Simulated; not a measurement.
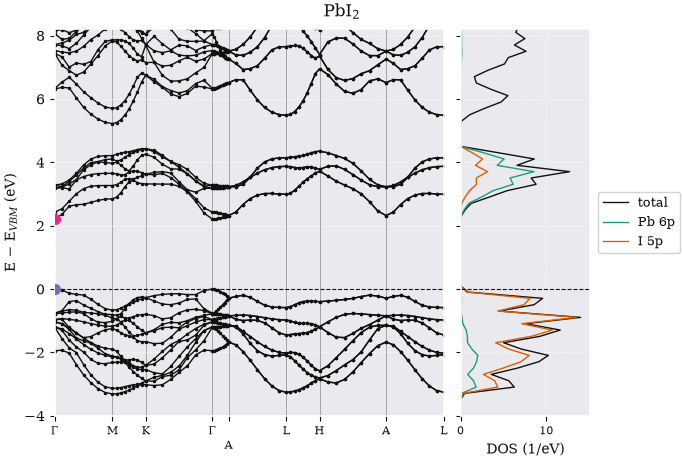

What does this figure show?

Band structure and density of states of PbI₂, space group P6_3mc (No. 186), 6 atoms in the cell. Level of theory: DFT, PBE, all-electron LAPW, scalar-relativistic, no spin polarisation, 6×6×2 k mesh. Energies are counted from the top of the valence band. The path runs straight from each named point to the next. The partial curves are projected on atomic shells; they sum to less than the total at higher energies, where shells without a projector contribute.

The material is gapped. The gap along this path is 2.21 eV and direct: both edges lie at Γ. The top valence level at Γ is a single band, not degenerate (spin aside). The top valence band spans 0.7 eV and the lowest conduction band 1.5 eV. The direct gaps are 4.12 eV at H, 2.61 eV at A and 3.52 eV at M.

Spin-orbit coupling is left out, which matters for Pb and I.

Run time: the run behind this (6 atoms in its input) took 76 s of wall time on 2 threads (processor not recorded). The program was a development build.
